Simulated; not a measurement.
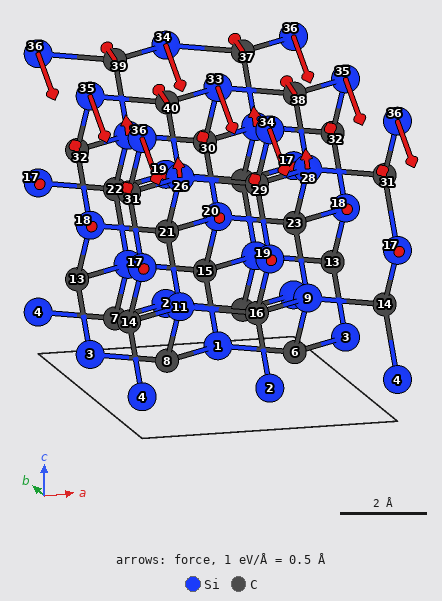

Starting geometry of a slab of composition SiC (cut from the F-43m phase) with the computed forces as red arrows. A ball-and-stick model of the cell of the calculation, outlined in the plane, without the vacuum (origin shifted), seen slightly off an axis.

Case: clean slab, lower planes held. The slab is the (1 1 0) face of SiC. 16 atoms are held fixed.

Method: DFT PBE, scalar-relativistic, plane waves, PAW. Settings: plane-wave cutoff 420 eV; k-point mesh 3 × 2 × 1; occupations gaussian; smearing width 0.05 eV; no spin polarisation; dipole correction; atoms relaxed in a fixed cell; force threshold 0.03 eV/Å; at most 70 steps.

Is this structure relaxed? If not, where do the atoms go?

It isn't relaxed: the largest force vector, on Si atoms, is 3.28 eV/Å. The final displacements follow the starting forces only in part (cosine between the two patterns 0.81). The largest moves, 0.35 Å, are those of Si atoms. By element the largest moves are Si 0.35 Å, C 0.03 Å. The lattice vectors keep their values. Near-neighbour distances that change, for instance: Si–Si 3.097 → 2.794 Å, C–Si 1.896 → 1.784 Å, C–Si 1.896 → 1.944 Å, C–Si 1.896 → 1.858 Å. Among the angles between lasting bonds that change: Si–C–Si 109.5° → 97.9°, Si–C–Si 109.5° → 120.5°, C–Si–C 109.5° → 120.5°. After 4 accepted moves (5 points after the start) the energy has fallen by 2.635 eV per cell of the calculation. The largest force component left free by the constraints goes from 2.9 to 0.016 eV/Å. 1 step only repeated the SCF at the same geometry. Cost: 95 s on 4 threads of Intel(R) Xeon(R) Platinum 8375C CPU @ 2.90GHz (Ice Lake), on a shared host, peak memory 2.4 GiB.
